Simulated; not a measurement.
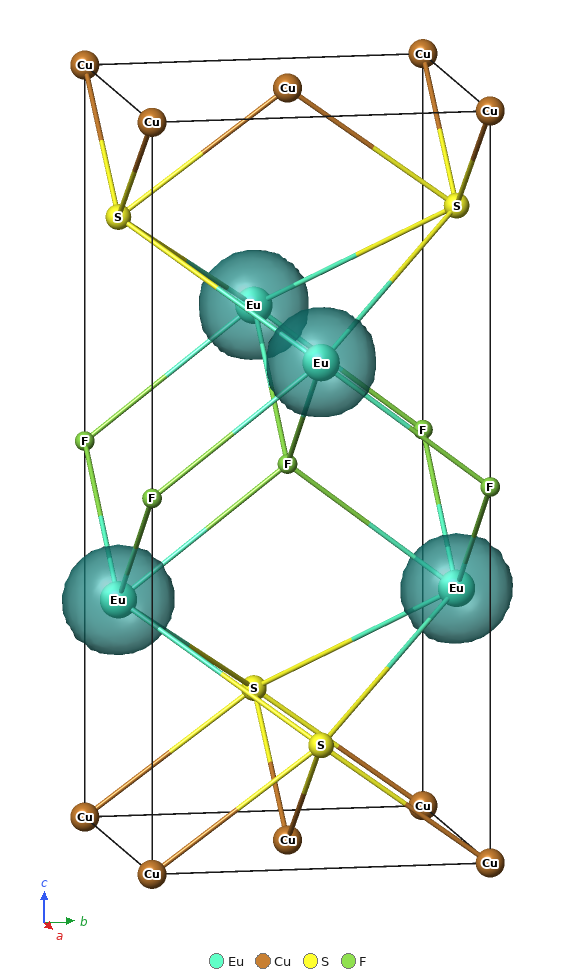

EuCuSF. Isosurface of the spin density (up minus down) at +1.5 e/Å³ (teal), seen slightly off an axis. Sticks mark near contacts.

Space group P4/nmm; Hubbard U of 5 eV on Eu f and 4 eV on Cu d only; spin-polarised.

Level of theory: DFT PBE+U, scalar-relativistic, plane waves, PAW.

In a PAW calculation such maps are meaningful between the atoms, not at the nuclei.

```yaml
crystal:
  lattice:
    - [3.96395, 0.00000, 0.00000]
    - [0.00000, 3.96395, 0.00000]
    - [0.00000, 0.00000, 8.77277]
  atoms:
    - { symbol: Eu, position: [0.50000, 0.00000, 0.32707] }
    - { symbol: Eu, position: [0.00000, 0.50000, 0.67293] }
    - { symbol: Cu, position: [0.50000, 0.50000, 0.00000] }
    - { symbol: Cu, position: [0.00000, 0.00000, 0.00000] }
    - { symbol: S, position: [0.50000, 0.00000, 0.83603] }
    - { symbol: S, position: [0.00000, 0.50000, 0.16397] }
    - { symbol: F, position: [0.50000, 0.50000, 0.50000] }
    - { symbol: F, position: [0.00000, 0.00000, 0.50000] }
```

Describe the spin distribution.

Answer. The spin density sits on Eu: +6.7 μB (×2) in one cell of 8 atoms: parallel moments (a ferromagnetic arrangement) in this solution. The cell of the calculation (8 atoms) carries 14.0 μB of net spin moment.

Cost: the PBE+U cell relaxation behind this (8 atoms in its input) took 44 s of wall time on 8 threads of Arm Neoverse V1, with a peak memory of 1.3 GiB. Command: `dft run input.yaml --threads 8 --pin off --max-ram 14336MiB --backend cpu --events-out ev --progress --plain --runs-dir out`. The host was shared, so the time is rough. The program was a development build.
